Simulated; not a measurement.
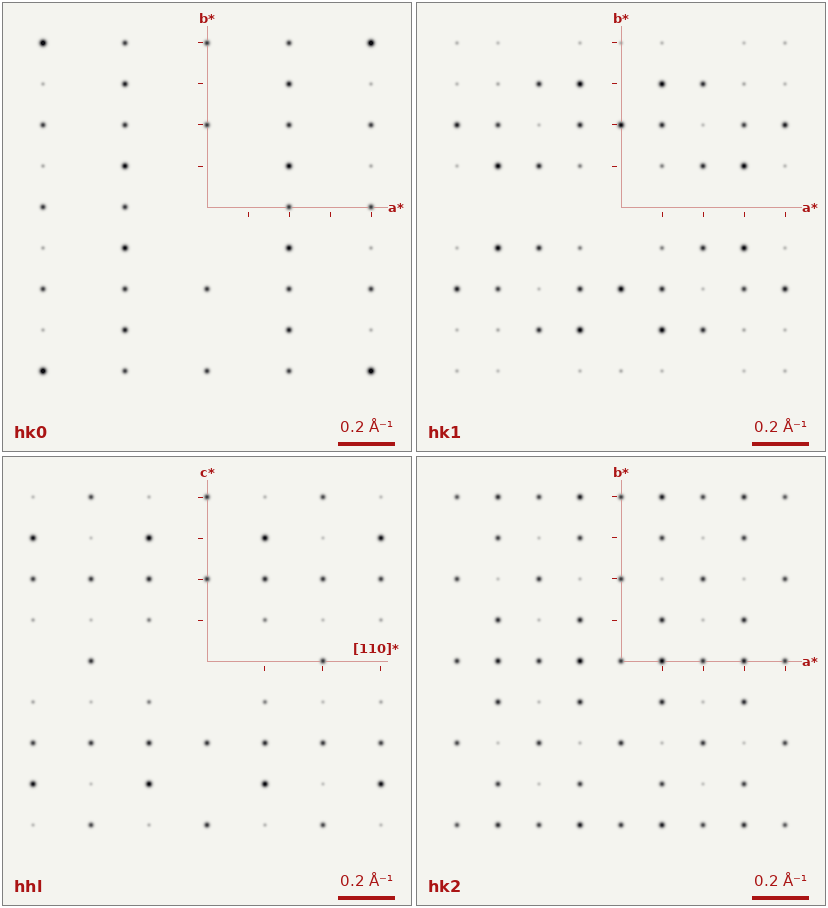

Simulated precession-type sections (X-rays; kinematic intensities, B = 0.5 Å²). The ticks mark integer indices of the conventional cell.

The compound is Bi2Pt. Structure: the geometry relaxed with the program, DFT, PAW plane waves, r2scan.

> Read the reciprocal cell and give the direct cell.

a* = 0.148, b* = 0.148, c* = 0.148 Å⁻¹; the cell is cubic with a = 6.77 Å.

> List the systematic absences.

Reflections are present only under these conditions. hkl: no condition; hk0: h = 2n; hhl: no condition; h00: h = 2n. The lattice is primitive (P). A few very weak reflections are below the display threshold.

> Which space groups fit?

The intensities have Laue symmetry m-3 (the hk0 layer shows 2mm, hk1 shows 2mm). With these conditions only Pa-3 (No. 205) fits.

Cost: the run behind this (12 atoms in its input) took 2.6 min of wall time on 2 threads of Arm Neoverse V2. The host was shared with other jobs. The program was a development build.
